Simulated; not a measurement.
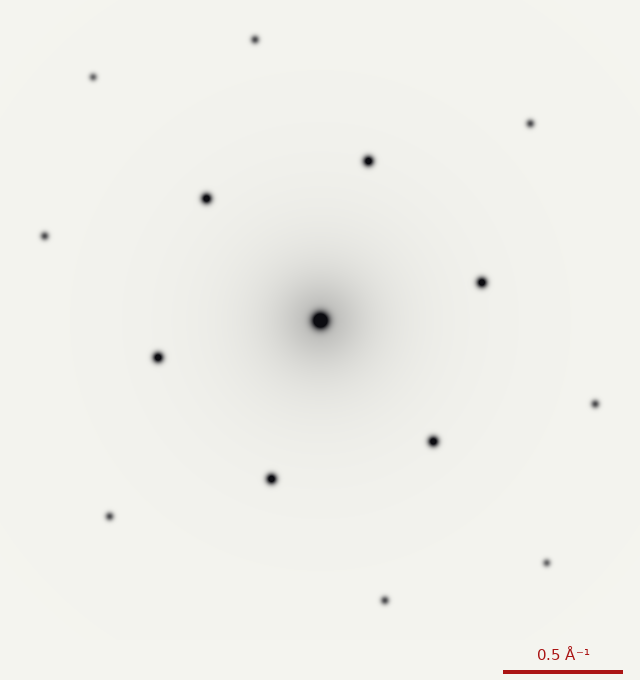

The pattern is a kinematic simulation for 300 kV electrons (no multiple scattering; isotropic B = 0.8 Å²).

Phase: Al, space group Fm-3m (No. 225), a = 4.035 Å. Structure: the input geometry of an electronic-structure calculation (not necessarily at equilibrium).

```
Al
1.0
     4.03484    0.00000    0.00000
     0.00000    4.03484    0.00000
     0.00000    0.00000    4.03484
Al
4
Direct
  0.00000 0.00000 0.00000
  0.00000 0.50000 0.50000
  0.50000 0.00000 0.50000
  0.50000 0.50000 0.00000
```

Question: Determine the zone axis from the geometry of the pattern.

Answer: The spots form a hexagonal net with both shortest vectors at d = 1.43 Å, 60.0° apart. They index as -2 2 0 and -2 0 2, so the zone axis is [111] (or an equivalent direction of <111>).

Question: Which reflections of this zone are missing, and why?

Answer: The lattice centring (F) removes all reflections that break h + k = 2n, h + l = 2n.

The run behind this took 0.4 s (wall time) on 2 threads of Arm Neoverse V2, with a peak memory of 0.25 GiB. The host was shared, so the time is rough. The program was a development build.
